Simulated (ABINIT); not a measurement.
**Positron calculation, with input and output: HfN (part 2 of 2)**

Continued. System: HfN (Fm-3m, 2 atoms in the cell). Method: Kohn-Sham DFT of a periodic cell, PBE, JTH PAW PBE v2.0, no spin polarisation (ABINIT 10.8.3); cutoff 598.65 eV, 7×7×7 k-mesh, fermi-dirac of 0.05 eV. The structure derives from an entry of the Crystallography Open Database.

Geometry of the input (Å; fractional positions):
```
0.0000  2.2560  2.2560
2.2560  0.0000  2.2560
2.2560  2.2560  0.0000
Hf 0.0000  0.0000  0.0000
N  0.5000  0.5000  0.5000
```

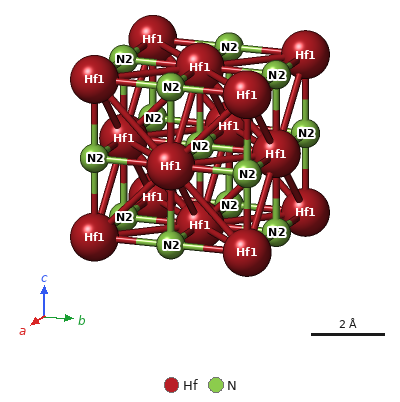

Figure 1. The structure (ball-and-stick view of the cell 4 times as large as that of the calculation, set on its symmetry axes, seen slightly off an axis; atoms are numbered from 1 in the order of the input).

## Log, continued
```
 cartesian coordinates (angstrom) at end:
    1      0.00000000000000     0.00000000000000     0.00000000000000
    2      2.25600000000000     2.25600000000000     2.25600000000000

 cartesian forces (hartree/bohr) at end:
    1     -0.00000000000000    -0.00000000000000    -0.00000000000000
    2     -0.00000000000000    -0.00000000000000    -0.00000000000000
 frms,max,avg= 0.0000000E+00 0.0000000E+00   0.000E+00  0.000E+00  0.000E+00 h/b

 cartesian forces (eV/Angstrom) at end:
    1     -0.00000000000000    -0.00000000000000    -0.00000000000000
    2     -0.00000000000000    -0.00000000000000    -0.00000000000000
 frms,max,avg= 0.0000000E+00 0.0000000E+00   0.000E+00  0.000E+00  0.000E+00 e/A
 length scales=  1.889726125908  1.889726125908  1.889726125908 bohr
              =  1.000000000000  1.000000000000  1.000000000000 angstroms
 Fermi (or HOMO) energy (hartree) =   0.09954   Average Vxc (hartree)=  -0.47341
 Eigenvalues (hartree) for nkpt=  20  k points:
 kpt#   1, nband= 13, wtk=  0.00292, kpt=  0.0000  0.0000  0.0000 (reduced coord)
  -2.21461   -1.05269   -1.05269   -1.05269   -0.55411   -0.02129   -0.02129   -0.02129
   0.07778    0.07778    0.07778    0.15735    0.16349
      occupation numbers for kpt#   1
   2.00000    2.00000    2.00000    2.00000    2.00000    2.00000    2.00000    2.00000
   1.99999    1.99999    1.99999    0.00000    0.00000
 prteigrs : prtvol=0 or 1, do not print more k-points.

--- !EnergyTerms
iteration_state     : {dtset: 1, }
comment             : Components of total free energy in Hartree
kinetic             :  1.13951720275590E+01
hartree             :  6.05988108724307E+00
xc                  : -1.18199637401452E+01
Ewald energy        : -5.31059376545141E+01
psp_core            :  1.05226017666266E+01
local_psp           : -4.39498933182108E+00
PAW spherical_terms : -1.88462018074545E+01
internal            : -6.01894376525062E+01
'-kT*entropy'       : -2.82679733361770E-04
total_energy        : -6.01897203322396E+01
total_energy_eV     : -1.63784572799815E+03
...

--- !EnergyTermsDC
iteration_state     : {dtset: 1, }
comment             : '"Double-counting" decomposition of free energy'
band_energy         : -1.24984314944065E+01
Ewald energy        : -5.31059376545141E+01
psp_core            :  1.05226017666266E+01
xc_dc               : -1.06480398427280E+01
PAW spherical_terms :  5.54036862685737E+00
internal            : -6.01894385981647E+01
'-kT*entropy'       : -2.82679733361770E-04
total_energy_dc     : -6.01897212778980E+01
total_energy_dc_eV  : -1.63784575373082E+03
...

--- !EnergyTermsWithPAWCore
iteration_state     : {dtset: 1, }
comment             : 'Components of total free energy, including PAW core contributions'
Total energy        : -1.51333714061480E+04
Total energy DC     : -1.51333714070936E+04
Total energy (eV)   : -4.11800014536577E+05
Total energy DC (eV): -4.11800014562310E+05
...

 Cartesian components of stress tensor (hartree/bohr^3)
  sigma(1 1)= -1.11394504E-04  sigma(3 2)=  0.00000000E+00
  sigma(2 2)= -1.11394504E-04  sigma(3 1)=  0.00000000E+00
  sigma(3 3)= -1.11394504E-04  sigma(2 1)=  0.00000000E+00

-Cartesian components of stress tensor (GPa)         [Pressure=  3.2773E+00 GPa]
- sigma(1 1)= -3.27733945E+00  sigma(3 2)=  0.00000000E+00
- sigma(2 2)= -3.27733945E+00  sigma(3 1)=  0.00000000E+00
- sigma(3 3)= -3.27733945E+00  sigma(2 1)=  0.00000000E+00

================================================================================
== DATASET  2 ==================================================================

--- !DatasetInfo
iteration_state: {dtset: 2, }
dimensions: {natom: 2, nkpt: 1, mband: 1, nsppol: 1, nspinor: 1, nspden: 1, mpw: 375, }
cutoff_energies: {ecut:  22.0, pawecutdg:  44.0, }
electrons: {nelect:   1.00000000E+00, charge:   0.00000000E+00, occopt:   2.00000000E+00, tsmear:   1.00000000E-02, }
meta: {optdriver: 0, ionmov: 0, optcell: 0, iscf: 17, paral_kgb: 0, }
...

 mkfilename : getden/=0, take file _DEN from output of DATASET   1.

 Exchange-correlation functional for the present dataset will be:
  GGA: Perdew-Burke-Ernzerhof functional - ixc=11
  J.P.Perdew, K.Burke, M.Ernzerhof, PRL 77, 3865 (1996)

 Real(R)+Recip(G) space primitive vectors, cartesian coordinates (Bohr,Bohr^-1):
 R(1)=  0.0000000  4.2632221  4.2632221  G(1)= -0.1172822  0.1172822  0.1172822
 R(2)=  4.2632221  0.0000000  4.2632221  G(2)=  0.1172822 -0.1172822  0.1172822
 R(3)=  4.2632221  4.2632221  0.0000000  G(3)=  0.1172822  0.1172822 -0.1172822
 Unit cell volume ucvol=  1.5496866E+02 bohr^3
 Angles (23,13,12)=  6.00000000E+01  6.00000000E+01  6.00000000E+01 degrees

 Coarse grid specifications (used for wave-functions):

 getcut: wavevector=  0.0000  0.0000  0.0000  ngfft=  27  27  27
         ecut(hartree)=     22.000   => boxcut(ratio)=   2.04543

 Fine grid specifications (used for densities):

 getcut: wavevector=  0.0000  0.0000  0.0000  ngfft=  40  40  40
         ecut(hartree)=     44.000   => boxcut(ratio)=   2.22185

 getcut : COMMENT -
  Note that boxcut > 2.2 ; recall that boxcut=Gcut(box)/Gcut(sphere) = 2
  is sufficient for exact treatment of convolution.
  Such a large boxcut is a waste : you could raise ecut
  e.g. ecut=   54.303000 Hartrees makes boxcut=2

--- Pseudopotential description ------------------------------------------------
- pspini: atom type   1  psp file is ./Hf.GGA_PBE-JTH.xml
 Pseudopotential format is: paw10
 basis_size (lnmax)=  6 (lmn_size= 18), orbitals=   0   0   1   1   2   2
 Spheres core radius: rc_sph= 2.41119446
 Shapefunction is SIN type: shapef(r)=[sin(pi*r/rshp)/(pi*r/rshp)]**2
 Radius for shape functions =  2.41119446
 Compensation charge density is not taken into account in XC energy/potential

- pspini: atom type   2  psp file is ./N.GGA_PBE-JTH.xml
 Pseudopotential format is: paw10
 basis_size (lnmax)=  4 (lmn_size=  8), orbitals=   0   0   1   1
 Spheres core radius: rc_sph= 1.20497474
 Shapefunction is SIN type: shapef(r)=[sin(pi*r/rshp)/(pi*r/rshp)]**2
 Radius for shape functions =  1.00243812
 Compensation charge density is not taken into account in XC energy/potential

--------------------------------------------------------------------------------

================================================================================

--- !BeginCycle
iteration_state: {dtset: 2, }
solver: {iscf: 17, nstep: 80, nline: 10, wfoptalg: 10, }
tolerances: {toldfe: 1.00E-07, }
...

     iter   Etot(hartree)      deltaE(h)  residm     nres2
 ETOT  1  -59.818971353927    -5.982E+01 1.698E+01 1.408E+00
 ETOT  2  -60.309853522841    -4.909E-01 4.566E-01 9.668E-02
 ETOT  3  -60.312573858935    -2.720E-03 4.401E-04 6.117E-02
 ETOT  4  -60.312583680488    -9.822E-06 7.940E-09 3.935E-03
 ETOT  5  -60.312583684356    -3.868E-09 1.943E-13 2.063E-04
 ETOT  6  -60.312583625546     5.881E-08 1.362E-16 2.632E-06

 At SCF step    6, etot is converged :
  for the second time, diff in etot=  5.881E-08 < toldfe=  1.000E-07

--- !ResultsGS
iteration_state: {dtset: 2, }
comment   : Summary of ground state results
lattice_vectors:
- [  0.0000000,   4.2632221,   4.2632221, ]
- [  4.2632221,   0.0000000,   4.2632221, ]
- [  4.2632221,   4.2632221,   0.0000000, ]
lattice_lengths: [   6.02911,    6.02911,    6.02911, ]
lattice_angles: [ 60.000,  60.000,  60.000, ] # degrees, (23, 13, 12)
lattice_volume:   1.5496866E+02
convergence: {deltae:  5.881E-08, res2:  2.632E-06, residm:  1.362E-16, diffor:  0.000E+00, }
etotal    :  -6.03125836E+01
entropy   :   0.00000000E+00
fermie    :  -1.22862635E-01
cartesian_stress_tensor: null
pressure_GPa: null
xred      :
- [  0.0000E+00,   0.0000E+00,   0.0000E+00, Hf]
- [  5.0000E-01,   5.0000E-01,   5.0000E-01,  N]
cartesian_forces: null
force_length_stats: {min: null, max: null, mean: null, }
...

 Integrated electronic density in atomic spheres:
 ------------------------------------------------
 Atom  Sphere_radius  Integrated_density
    1        2.41119          0.28487427
    2        1.20497          0.01235169

--------------------------------------------------------------------------------
 Results for electron-positron annihilation:

 # Zero-positron density limit of Arponen and Pajanne fitted by Sterne & Kaiser
   + GGA corrections
   Ref.: P.A. Sterne and J.H. Kaiser, Phys. Rev. B 43, 13892 (1991)
         B. Barbiellini, M.J. Puska, T. Torsti and R.M. Nieminen, Phys. Rev. B 51, 7341 (1995)
 # Enhancement factor of Sterne & Kaiser
   Ref.: P.A. Sterne and J.H. Kaiser, Phys. Rev. B 43, 13892 (1991)

 Positron lifetime                         (ps)   =  8.22647999E+01
 Positron lifetime with IPM for core elec. (ps)   =  9.03242552E+01
 Annihilation rate                         (ns-1) =  1.21558674E+01
 Annihilation rate with IPM for core elec. (ns-1) =  1.10712233E+01

 Annihilation rate core/valence decomposition:
   Core    contribution to ann.rate          (ns-1) =  3.93103458E+00
   Valence contribution to ann.rate          (ns-1) =  8.22483283E+00
   Core    contribution to ann.rate with IPM (ns-1) =  2.49196918E+00
   Valence contribution to ann.rate with IPM (ns-1) =  8.57925413E+00

 Annihilation rate PAW decomposition:
   Plane-wave contribution to ann.rate          (ns-1) =  1.20774795E+01
   Plane-wave valence contribution to ann.rate  (ns-1) =  8.20831272E+00
   On-site core contribution to ann.rate        (ns-1) =  6.18677893E-02
   On-site valence contribution to ann.rate     (ns-1) =  1.65201106E-02
   Plane-wave contribution to ann.rate with IPM (ns-1) =  1.09908422E+01
   Plane-wave core contrb. to ann.rate with IPM (ns-1) =  2.42085887E+00

      (*) IPM=Independent particle Model

================================================================================

 ----iterations are completed or convergence reached----

 Mean square residual over all n,k,spin=   13.620E-17; max=  13.620E-17
 reduced coordinates (array xred) for    2 atoms
       0.000000000000      0.000000000000      0.000000000000
       0.500000000000      0.500000000000      0.500000000000
 rms dE/dt=  0.0000E+00; max dE/dt=  0.0000E+00; dE/dt below (all hartree)
    1       0.000000000000      0.000000000000      0.000000000000
    2       0.000000000000      0.000000000000      0.000000000000

 cartesian coordinates (angstrom) at end:
    1      0.00000000000000     0.00000000000000     0.00000000000000
    2      2.25600000000000     2.25600000000000     2.25600000000000
 length scales=  1.889726125908  1.889726125908  1.889726125908 bohr
              =  1.000000000000  1.000000000000  1.000000000000 angstroms
 Fermi (or HOMO) energy (hartree) =  -0.12286   Average Vxc (hartree)=  -0.34579
 Eigenvalues (hartree) for nkpt=   1  k points:
 kpt#   1, nband=  1, wtk=  1.00000, kpt=  0.0000  0.0000  0.0000 (reduced coord)
  -0.12286

--- !EnergyTerms
iteration_state     : {dtset: 2, }
comment             : Components of total free energy in Hartree
kinetic             :  2.75324297966928E-01
local_psp           : -2.55611816961590E-01
PAW spherical_terms :  6.09264444191576E-03
positronic          :  2.58051254472574E-02
electronic          : -6.01897212778980E+01
electron_positron_interaction: -1.48413573786756E-01
total_energy        : -6.03123297262375E+01
total_energy_eV     : -1.64118209957561E+03
...

--- !EnergyTermsDC
iteration_state     : {dtset: 2, }
comment             : '"Double-counting" decomposition of free energy'
band_energy         : -1.22862634589847E-01
PAW spherical_terms :  0.00000000000000E+00
electron_positron_dc:  1.48413860729077E-01
positronic          :  2.55512261392295E-02
electronic          : -6.01897212778980E+01
electron_positron_interaction: -1.48413573786756E-01
total_energy_dc     : -6.03125836255455E+01
total_energy_dc_eV  : -1.64118900852775E+03
...

== END DATASET(S) ==============================================================
================================================================================

 -outvars: echo values of variables after computation  --------
            acell      1.8897261259E+00  1.8897261259E+00  1.8897261259E+00 Bohr
           etotal1    -6.0189721278E+01
           etotal2    -6.0312583626E+01
            fcart1    -0.0000000000E+00 -0.0000000000E+00 -0.0000000000E+00
                      -0.0000000000E+00 -0.0000000000E+00 -0.0000000000E+00
            fcart2     9.9999999999E+99  9.9999999999E+99  9.9999999999E+99
                       9.9999999999E+99  9.9999999999E+99  9.9999999999E+99
            rprim      0.0000000000E+00  2.2560000000E+00  2.2560000000E+00
                       2.2560000000E+00  0.0000000000E+00  2.2560000000E+00
                       2.2560000000E+00  2.2560000000E+00  0.0000000000E+00
           strten1    -1.1139450381E-04 -1.1139450381E-04 -1.1139450381E-04
                       0.0000000000E+00  0.0000000000E+00  0.0000000000E+00
           strten2     9.9999999999E+99  9.9999999999E+99  9.9999999999E+99
                       9.9999999999E+99  9.9999999999E+99  9.9999999999E+99
           xangst      0.0000000000E+00  0.0000000000E+00  0.0000000000E+00
                       2.2560000000E+00  2.2560000000E+00  2.2560000000E+00
             xred      0.0000000000E+00  0.0000000000E+00  0.0000000000E+00
                       5.0000000000E-01  5.0000000000E-01  5.0000000000E-01
 Calculation completed.
```

## Results in brief

| quantity | value |
| --- | --- |
| outcome | converged |
| space group (tolerance 0.01 Å) | Fm-3m (225) |
| electrons treated | 17 |
| free energy | −1637.8458 eV |
| positron lifetime (one of the program's estimates) | 82.3 ps |
| Fermi energy of the self-consistent step | 2.709 eV |
| gap on the k-point mesh | none (metallic) |
| pressure | 3.28 GPa |
| largest force (length of the vector) | under 0.001 eV/Å |
| hardware | 1 thread of Arm Neoverse V2, 24 GiB of memory available, shared host |

Points of doubt noted for this run: cutoff too low for stress; PAW basis incomplete for positron. Spin–orbit coupling is left out, which matters for Hf. The cell holds an odd number of electrons but the run has no spin polarisation.
